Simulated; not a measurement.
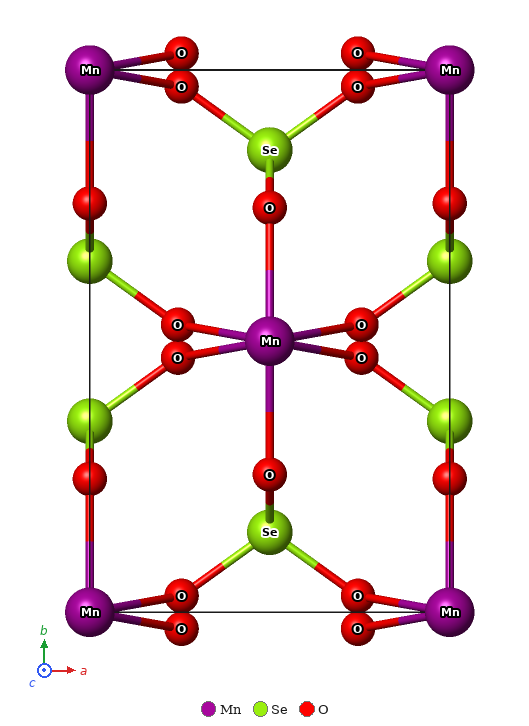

A ball-and-stick picture of a crystal structure, seen along the c axis. The edges of the conventional unit cell are marked.

Cell dimensions are a = 5.56 Å, b = 8.38 Å, c = 6.78 Å, α = 90.00°, β = 90.00°, γ = 90.00°.

The composition is MnSeO4.

> Lattice type?

Base-centred orthorhombic.

> Describe the environment of the Se atoms.

Each Se has four O in a tetrahedral arrangement at about 1.6 Å.

> What is the coordination of Mn?

Each Mn has six O in a distorted octahedral arrangement at about 2.1 to 2.2 Å.

> Describe the connectivity.

The bonds build a three-dimensional framework.

Its origin is a structure listed in the Materials Project. Earlier steps of the study, as a rule a relaxation of our own, may have changed the cell and positions, so they can lie some per cent off the listed ones. It went into a calculation with the program.

At this level of theory the run's own cell isn't at rest (compressed, at 5 GPa), so its distances can differ from those at equilibrium, the more so the softer the solid.

Run time: the PBE single point behind this (12 atoms in its input) took 53 s of wall time on one thread of Arm Neoverse V2, with a peak memory of 0.65 GiB. The host was shared, so the time is rough. The program was a development build.
